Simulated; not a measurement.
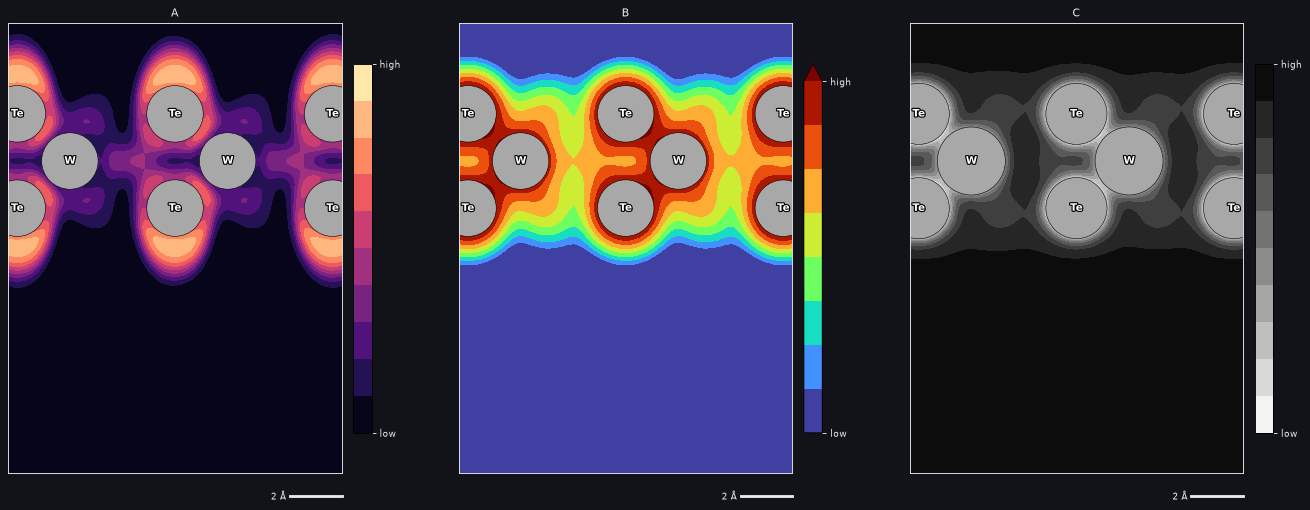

Te25W12 (cell charge −1, with a compensating background) (cell with a defect): 3 fields on the (11̄0) plane of the calculation cell, a cut from vacuum to vacuum, with unlabelled colour scales. Grey discs cover the atomic cores.

Spin-polarised.

Method: DFT PBE+D3(BJ), scalar-relativistic, plane waves, PAW.

Which field does each panel show? The fields are: electron localisation function, electrostatic potential energy of an electron and valence pseudo-density.

Panel A: electron localisation function. Panel B: valence pseudo-density. Panel C: electrostatic potential energy of an electron (low next to the atoms, rising into the space between them). From the grid: Te–W (2.72 Å): ρ is about 0.48 e/Å³ halfway; the ELF peaks at about 0.65 between the atoms.

The PBE+D3(BJ) relaxation behind this (37 atoms in its input) needed 37 min (wall time) on 4 threads of AMD EPYC 9R45 (Zen 5), with a peak memory of 8.7 GiB. The host was shared, so the time is rough. The program was a development build.
